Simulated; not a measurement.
Run report: EuGe3Rh, single-point calculation (part 2 of 2)

The same run, continued: EuGe3Rh (I4mm, 10 atoms in the cell); DFT PBE+U, scalar-relativistic, plane waves, PAW, Ueff = 6 eV on Eu f, spin-polarised; cutoff 420 eV, 4×4×2 k-mesh, Gaussian smearing of 0.05 eV, collinear spins. The structure derives from a Materials Project entry.

Geometry of the input (Å; fractional positions):
```
2.2335  2.2335  -5.0911
2.2335  -2.2335  -5.0911
-8.9341  0.0000  0.0000
Eu 0.0003  0.0003  0.0002
Ge -0.2451  -0.2451  -0.3726
Ge 0.2549  -0.7451  -0.1226
Ge -0.5868  -0.5868  -0.2934
Rh -0.3490  -0.3490  -0.1745
Eu 0.0003  0.0003  0.5002
Ge -0.2451  -0.2451  0.1274
Ge 0.2549  -0.7451  0.3774
Ge -0.5868  -0.5868  0.2066
Rh -0.3490  -0.3490  0.3255
```

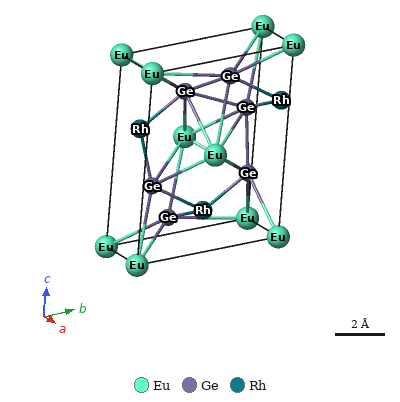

*The structure as given in the input (ball-and-stick view of the reduced cell, seen slightly off an axis).*

Output, continued:
```
SCF iter   1: F=—  HF=-56114.433309 eV  |F-HF|=—  |Δ(HF+E_count)|=         —  Δρ=4.33e-5 (↑4.19e-5 ↓4.33e-5)  dr2=1.08e-5  dr2_m=2.00e-7  M=-0.000 μB ∫|m|=14.339 μB  ethr=3.88e-8  ⟨swp⟩=3.1  Hψ=21235  notcnv=0
iteration 1: the SCF starts in the orbital order of the open f shells that the search before it chose, by its bands or by converging an SCF in each of two, with that order's moments; no other order was found more than 0.2 meV higher (one found slightly lower counts as degenerate)
preconditioner: auto → Kerker (q_TF=auto, 2.599 Å⁻¹)  [metal: Δε(μ)=0.020 eV  Ē_g=18.830 eV  σ=0.050 eV  W_gap=0.21  n_scr=60 (ndim 8)  ℏωp=29.9 eV  f_vac=0.000  D(μ)=6.95/eV (n_scr^D=56)]
spin=Collinear: Kerker preconditioning applied to the charge; magnetization (m = ρ↑ − ρ↓) channel mixes plain (no charge-response kernel on spin).
SCF iter   2: F=—  HF=-56114.433331 eV  |F-HF|=—  |Δ(HF+E_count)|=         —  Δρ=1.00e-4 (↑1.00e-4 ↓9.34e-5)  dr2=1.61e-4  dr2_m=4.86e-7  M=0.000 μB ∫|m|=14.339 μB  β_m=0.30  ethr=7.09e-9  ⟨swp⟩=2.8  Hψ=5071  notcnv=0
Mixer restart at iter 2: flushing history
SCF iter   3: F=—  HF=-56114.433311 eV  |F-HF|=—  |Δ(HF+E_count)|=   2.01e-5  Δρ=2.32e-5 (↑2.32e-5 ↓1.93e-5)  dr2=1.36e-5  dr2_m=4.74e-8  M=0.000 μB ∫|m|=14.339 μB  β_m=0.33  ethr=7.09e-9  ⟨swp⟩=2.1  Hψ=4918  notcnv=0
SCF iter   4: F=—  HF=-56114.433309 eV  |F-HF|=—  |Δ(HF+E_count)|=   1.68e-6  Δρ=1.17e-5 (↑1.17e-5 ↓1.14e-5)  dr2=4.94e-6  dr2_m=3.70e-9  M=0.000 μB ∫|m|=14.339 μB  β_m=0.53  ethr=7.09e-9  ⟨swp⟩=1.6  Hψ=3842  notcnv=0
SCF iter   5: F=—  HF=-56114.433308 eV  |F-HF|=—  |Δ(HF+E_count)|=         —  Δρ=5.83e-6 (↑5.60e-6 ↓5.83e-6)  dr2=9.48e-7  dr2_m=1.20e-9  M=0.000 μB ∫|m|=14.339 μB  β_m=0.53  ethr=3.25e-9  ⟨swp⟩=1.5  Hψ=2909  notcnv=0
Mixer restart at iter 5: flushing history
SCF iter   6: F=—  HF=-56114.433308 eV  |F-HF|=—  |Δ(HF+E_count)|=         —  Δρ=3.37e-6 (↑3.37e-6 ↓3.30e-6)  dr2=6.32e-7  dr2_m=9.84e-10  M=0.000 μB ∫|m|=14.339 μB  β_m=0.53  ethr=6.24e-10  ⟨swp⟩=1.8  Hψ=3493  notcnv=0
Mixer restart at iter 6: flushing history
SCF iter   7: F=—  HF=-56114.433308 eV  |F-HF|=—  |Δ(HF+E_count)|=   4.05e-8  Δρ=2.72e-6 (↑2.72e-6 ↓2.47e-6)  dr2=2.26e-7  dr2_m=1.52e-9  M=-0.000 μB ∫|m|=14.339 μB  β_m=0.73  ethr=4.16e-10  ⟨swp⟩=1.3  Hψ=2828  notcnv=0
SCF iter   8: F=—  HF=-56114.433308 eV  |F-HF|=—  |Δ(HF+E_count)|=   1.83e-8  Δρ=3.41e-6 (↑3.41e-6 ↓3.19e-6)  dr2=2.60e-7  dr2_m=6.29e-10  M=-0.000 μB ∫|m|=14.339 μB  β_m=0.60  ethr=1.49e-10  ⟨swp⟩=2.0  Hψ=4233  notcnv=0
SCF iter   9: F=-56114.433308 eV  HF=-56114.433308 eV  |F-HF|=3.08e-9  |Δ(HF+E_count)|=   2.16e-8  Δρ=6.96e-7 (↑6.96e-7 ↓5.36e-7)  dr2=4.92e-9  dr2_m=5.47e-11  M=-0.000 μB ∫|m|=14.339 μB  ethr=6.58e-11  ⟨swp⟩=4.5  Hψ=10349  notcnv=0
SCF 1 converged in 9 iterations: F = -56114.433308 eV  dr2 = 4.92e-9
  greatest PAW one-centre occupation: 1.000 electrons in one spin orbital (limit 2), on the Eu atom at site 5 (counted from 0), in its partial waves of l = 0
SCF converged after 19 iterations (10 of them in the search for the orbital order of the open f shells)
Magnetization: -0.0000 μB (76.0000 up, 76.0000 down)
Absolute magnetization: 14.3389 μB (∫|ρ↑−ρ↓|, with the PAW one-centre terms)
Spin contamination: 7.0390 ħ² per cell (⟨S²⟩ above its minimum at these occupations)
Per-site moments (μB) at R_I (Å): [(6.916874208566562, 1.3533768936523132), (0.0025933882932488816, 1.019407604196885), (-0.001502804460873901, 1.019407604196885), (0.0015272819567902004, 0.9987651910622724), (-0.0020975233378172976, 0.9987651910622724), (-6.916876483122123, 1.3533768936523134), (-0.0025936096574070908, 1.0194076041968847), (0.0015028004340446129, 1.019407604196885), (-0.0015275841536430176, 0.9987651910622724), (0.002097338797135078, 0.9987651910622724)]
Free energy (F): -56114.433308 eV
Harris-Foulkes:  -56114.433308 eV  (|F-HF|=3.08e-9)
Internal energy: -56114.424420 eV  (E = F + TS)
E sigma→0 (E₀):  -56114.428864 eV
Entropy (-TS):   -0.008888 eV (-0.889 meV/atom)
Fermi energy:    12.532901 eV
--- Per-component energies (eV) ---
  E_band       = -977.534027
  E_kinetic    = 2521.306359
  E_local      = -21168.024255  (includes V_loc(G=0)·N_el)
  E_nonlocal   = 4171.867637
  E_hartree    = 8877.015906
  E_xc         = -1254.398047
  E_vxc        = -1354.206741  (∫ρ·V_xc dr)
  E_hubbard    = 0.354863  (on-site DFT+U / exact-exchange correction)
  E_vhub       = -41.079702  (the Hubbard potential's part of the band-sum identity)
  E_paw        = -32069.354221  (= ΣΔE_a)
  E_vpaw       = -2861.435537  (= ΣTr[D̂ρ^β])
  E_aug_tail   = 0.003910  (compensation charges beyond the density's cutoff)
  E_ewald      = -17193.196573
  E_smearing   = -0.008888  (= −TS)
  E_closure    = -0.000000  (closes the sum)
  Σ components = -56114.433308   (vs F -56114.433308, Δ=0.00e0)
--- Forces (eV/Å), atoms counted from 1 ---
  atom   1  Eu    -0.00087913    -0.00000000    -0.10354466
  atom   2  Ge    -0.00852656     0.00000000     0.11776139
  atom   3  Ge     0.00434834     0.00000000     0.13538462
  atom   4  Ge    -0.00139662    -0.00000000     0.06972884
  atom   5  Rh     0.00641774    -0.00000000    -0.21934011
  atom   6  Eu    -0.00082698    -0.00000000    -0.10352987
  atom   7  Ge    -0.00852229     0.00000000     0.11775944
  atom   8  Ge     0.00435066     0.00000000     0.13539056
  atom   9  Ge    -0.00138975    -0.00000000     0.06972521
  atom  10  Rh     0.00642443    -0.00000000    -0.21933619
  max |Σ_I F_I| component: 7.63e-7 eV/Å
--- Stress (GPa, compression-positive) ---
       -0.053204      -0.000000      -0.057291
       -0.000000       0.019702       0.000000
       -0.057291       0.000000       0.347880
  P = ⅓ Tr σ = 0.1048 GPa (1.048 kbar)
--- Band table (eV; the first three rows and the last of 28) ---
  k-point 0 ↑: bands = ["-65.4692", "-65.4676", "-33.4284", "-33.4225", "-33.4033", "-33.4007", "-33.3974", "-33.3950", "-27.4972", "-24.3685", "-11.7387", "-11.7334", "-11.7296", "-11.7257", "-11.7176", "-11.7160", "-11.7152", "-11.7065", "-11.7062", "-11.6923", "-11.6765", "-11.6559", "-11.6485", "-11.6444", "-11.6373", "-11.6346", "-11.6308", "-11.6177", "-11.6057", "-11.6040", "-11.6035", "-11.6015", "-11.5961", "-11.5907", "-11.5881", "-11.5832", "-11.5817", "-11.5816", "-11.5789", "-11.5686", "-6.4317", "-6.3970", "-6.3420", "-4.1286", "-4.0884", "-4.0082", "1.1820", "2.6489", "3.6294", "5.8270", "5.9177", "6.0742", "8.5130", "8.5140", "8.6093", "9.2791", "9.5300", "9.5865", "9.6575", "10.1055", "10.3136", "10.4667", "10.5253", "10.6312", "10.8505", "10.8780", "10.8808", "10.8897", "10.9391", "11.0053", "11.0338", "11.4102", "11.6751", "11.6773", "12.0532", "13.0379", "13.5478", "13.5508", "13.5907", "14.1736", "14.3135", "14.6628", "14.9698", "15.3478", "16.6975", "16.8111", "17.2569", "17.2632", "17.4704", "17.8397", "17.9471", "18.1185", "18.5269", "18.9011", "18.9169", "19.3693", "19.4270", "19.9142", "20.1996", "20.7556"]
  k-point 1 ↑: bands = ["-65.4692", "-65.4676", "-33.4284", "-33.4225", "-33.4032", "-33.4007", "-33.3975", "-33.3950", "-27.4972", "-24.3686", "-11.7383", "-11.7380", "-11.7225", "-11.7221", "-11.7140", "-11.7137", "-11.7133", "-11.7129", "-11.7098", "-11.7094", "-11.6516", "-11.6514", "-11.6458", "-11.6454", "-11.6428", "-11.6424", "-11.6298", "-11.6293", "-11.6086", "-11.6077", "-11.5989", "-11.5983", "-11.5931", "-11.5925", "-11.5855", "-11.5852", "-11.5804", "-11.5798", "-11.5746", "-11.5739", "-6.4318", "-6.3963", "-6.3420", "-4.1298", "-4.0913", "-4.0082", "1.6991", "1.7062", "4.8898", "4.8990", "5.9180", "5.9396", "8.5696", "8.6073", "8.7369", "8.7549", "9.5148", "9.5534", "10.1645", "10.1937", "10.4883", "10.5330", "10.6859", "10.7912", "10.8239", "10.8825", "10.9164", "10.9273", "10.9393", "11.1339", "11.3005", "11.5432", "11.6358", "11.6785", "11.8341", "12.4042", "12.5071", "13.0642", "13.2209", "14.7833", "14.9865", "15.2985", "15.5960", "15.9446", "16.0398", "16.1415", "16.3848", "17.3085", "17.5708", "17.7916", "17.9438", "18.4276", "18.6394", "18.6592", "19.0825", "19.1093", "19.5250", "20.1296", "20.2778", "20.7431"]
  k-point 2 ↑: bands = ["-65.4692", "-65.4675", "-33.4283", "-33.4224", "-33.4032", "-33.4013", "-33.3974", "-33.3957", "-27.4963", "-24.3671", "-11.7384", "-11.7316", "-11.7310", "-11.7225", "-11.7222", "-11.7137", "-11.7130", "-11.7095", "-11.6946", "-11.6881", "-11.6783", "-11.6587", "-11.6521", "-11.6456", "-11.6421", "-11.6310", "-11.6295", "-11.6129", "-11.6062", "-11.6061", "-11.6042", "-11.6007", "-11.5993", "-11.5930", "-11.5859", "-11.5853", "-11.5838", "-11.5810", "-11.5801", "-11.5740", "-6.4271", "-6.3898", "-6.3876", "-4.1216", "-4.0803", "-4.0752", "1.7025", "3.0048", "3.9156", "4.8933", "5.4375", "5.9300", "8.3591", "8.5886", "8.7449", "8.9751", "9.1863", "9.5331", "9.8552", "10.1780", "10.2711", "10.5059", "10.5451", "10.7639", "10.8074", "10.8489", "10.8760", "10.8994", "10.9172", "10.9395", "11.1364", "11.2674", "11.5832", "11.7086", "11.7985", "12.2536", "12.4573", "13.1403", "14.5800", "14.8713", "15.1470", "15.4275", "15.8338", "15.9781", "16.2517", "16.5124", "16.9277", "17.3704", "17.7741", "18.0889", "18.1933", "18.4854", "18.5732", "18.9510", "19.0747", "19.4361", "19.8615", "20.1817", "20.3334", "20.7589"]
  k-point 13 ↓: bands = ["-65.4694", "-65.4674", "-33.4284", "-33.4226", "-33.4032", "-33.4007", "-33.3975", "-33.3950", "-27.4971", "-24.3684", "-11.7391", "-11.7389", "-11.7224", "-11.7221", "-11.7139", "-11.7134", "-11.7130", "-11.7126", "-11.7099", "-11.7096", "-11.6520", "-11.6518", "-11.6458", "-11.6455", "-11.6428", "-11.6423", "-11.6264", "-11.6261", "-11.6083", "-11.6074", "-11.5988", "-11.5982", "-11.5963", "-11.5958", "-11.5849", "-11.5845", "-11.5802", "-11.5795", "-11.5744", "-11.5737", "-6.4471", "-6.3976", "-6.3435", "-4.1613", "-4.0937", "-4.0106", "1.9876", "2.0374", "4.6940", "4.7247", "5.4982", "5.5137", "8.6526", "8.6978", "9.0251", "9.0798", "9.1700", "9.2015", "10.0003", "10.0239", "10.1075", "10.1243", "10.7364", "10.7401", "10.8650", "10.8781", "10.9076", "10.9432", "10.9456", "11.0027", "11.2245", "11.5054", "11.6046", "12.4330", "12.5349", "13.7370", "13.7993", "14.6433", "14.6515", "14.7887", "14.7911", "15.0837", "15.1489", "15.3163", "15.4663", "15.5350", "15.7193", "16.3424", "16.5545", "16.7477", "17.2033", "17.8371", "18.0317", "18.7922", "18.9780", "19.3591", "19.5300", "20.0721", "20.4286", "20.8154"]
Occupation matrices written to [file]
--- Löwdin populations: 10 sites ---
  site symbol       q [e]    m [muB]
     0     Eu     16.9527     7.0977
     1     Ge     14.0101     0.0040
     2     Ge     14.0102    -0.0005
     3     Ge     14.0169     0.0034
     4     Rh     16.8512    -0.0026
     5     Eu     16.9527    -7.0977
     6     Ge     14.0101    -0.0040
     7     Ge     14.0102     0.0005
     8     Ge     14.0169    -0.0034
     9     Rh     16.8512     0.0026
  spilling = 0.002089 (of n_electrons = 152.000000)
--- Occupation matrices: 2 shells (run DFT+U table (all-electron-ortho-atomic); ε = 3.54e-4) ---
  Eu0 f_4F: site group C4v (4mm); on the run's cell Cs (m)
  Eu0 f_4F up     Tr n = 6.9527  λ = 0.991 0.991 0.992 0.992 0.994 0.997 0.997  [4× xyz 0.25 E(0.50)/A'(0.50) | z(x2-y2) 0.99 B1(0.99)/A'(1.00) | 2× yz2 0.29 E(1.00)/A'(0.50)]
  Eu0 f_4F dn     Tr n = 0.0122  λ = 0.001 0.001 0.002 0.002 0.002 0.002 0.002  [2× xz2 0.29 E(1.00)/A'(0.50) | 4× xyz 0.25 E(0.50)/A'(0.50) | z(x2-y2) 1.00 B1(1.00)/A'(1.00)]
  Eu5 f_4F: site group C4v (4mm); on the run's cell Cs (m)
  Eu5 f_4F up     Tr n = 0.0122  λ = 0.001 0.001 0.002 0.002 0.002 0.002 0.002  [2× xz2 0.29 E(1.00)/A'(0.50) | 4× xyz 0.25 E(0.50)/A'(0.50) | z(x2-y2) 1.00 B1(1.00)/A'(1.00)]
  Eu5 f_4F dn     Tr n = 6.9527  λ = 0.991 0.991 0.992 0.992 0.994 0.997 0.997  [4× xyz 0.25 E(0.50)/A'(0.50) | z(x2-y2) 0.99 B1(0.99)/A'(1.00) | 2× yz2 0.29 E(1.00)/A'(0.50)]
  Tr n, λ and their labels are of the run-group-symmetrised matrices; stabiliser: 4 of 8 elements of G0×{1,Θ} (closed), max defect 6.2e-7 at τ = 7.5e-5
```

File populations.tsv:
```
# site	symbol	l	j	q_up	q_dn
# orbitals = lowdin
# n_electrons = 152.000000
# spilling = 0.002089
# projection_atom_Eu: [Kr 4d10] 4f7 5s2 5p6 5d0 6s2
# projection_atom_Ge: [Ar] 3d10 4s2 4p2
# projection_atom_Rh: [Ar 3d10] 4s2 4p6 4d8 5s1
0	Eu	0_5S	-	0.976548	0.980538
0	Eu	0_6S	-	0.190709	0.169098
0	Eu	1_5P	-	2.989578	2.982581
0	Eu	2_5D	-	0.910279	0.779498
0	Eu	3_4F	-	6.958093	0.015767
1	Ge	0_4S	-	0.731253	0.729058
1	Ge	1_4P	-	1.276977	1.275119
1	Ge	2_3D	-	4.998854	4.998877
2	Ge	0_4S	-	0.729248	0.731759
2	Ge	1_4P	-	1.276760	1.274748
2	Ge	2_3D	-	4.998879	4.998854
3	Ge	0_4S	-	0.710407	0.711189
3	Ge	1_4P	-	1.301094	1.296938
3	Ge	2_3D	-	4.998640	4.998648
4	Rh	0_4S	-	0.989336	0.989317
4	Rh	0_5S	-	0.241914	0.241895
4	Rh	1_4P	-	2.990301	2.990132
4	Rh	2_4D	-	4.202763	4.205576
5	Eu	0_5S	-	0.980538	0.976548
5	Eu	0_6S	-	0.169098	0.190709
5	Eu	1_5P	-	2.982581	2.989578
5	Eu	2_5D	-	0.779498	0.910278
5	Eu	3_4F	-	0.015767	6.958095
6	Ge	0_4S	-	0.729058	0.731253
6	Ge	1_4P	-	1.275121	1.276978
6	Ge	2_3D	-	4.998877	4.998854
7	Ge	0_4S	-	0.731758	0.729248
7	Ge	1_4P	-	1.274749	1.276761
7	Ge	2_3D	-	4.998854	4.998879
8	Ge	0_4S	-	0.711189	0.710407
8	Ge	1_4P	-	1.296938	1.301095
8	Ge	2_3D	-	4.998648	4.998640
9	Rh	0_4S	-	0.989317	0.989336
9	Rh	0_5S	-	0.241895	0.241915
9	Rh	1_4P	-	2.990132	2.990301
9	Rh	2_4D	-	4.205572	4.202759
```

Results in brief:

| quantity | value |
| --- | --- |
| outcome | converged |
| space group (tolerance 0.01 Å) | I4mm (107) |
| electrons treated | 152 |
| free energy | −56114.4333 eV |
| Fermi energy | 12.533 eV |
| gap on the k-point mesh | none (metallic) |
| net moment of the cell | 0.00 μB |
| integrated absolute moment | 14.34 μB |
| pressure | 0.10 GPa |
| largest force (length of the vector) | 0.219 eV/Å |
| hardware | 4 threads of Arm Neoverse N1, 24 GiB of memory available, shared host |
| wall time | 89 s (CPU time 5.8 min) |
| peak memory | 1.2 GiB |

Warnings of the run: no lower state was ruled out. DFT+U on an f shell has many self-consistent states, and spin–orbit coupling is left out here.
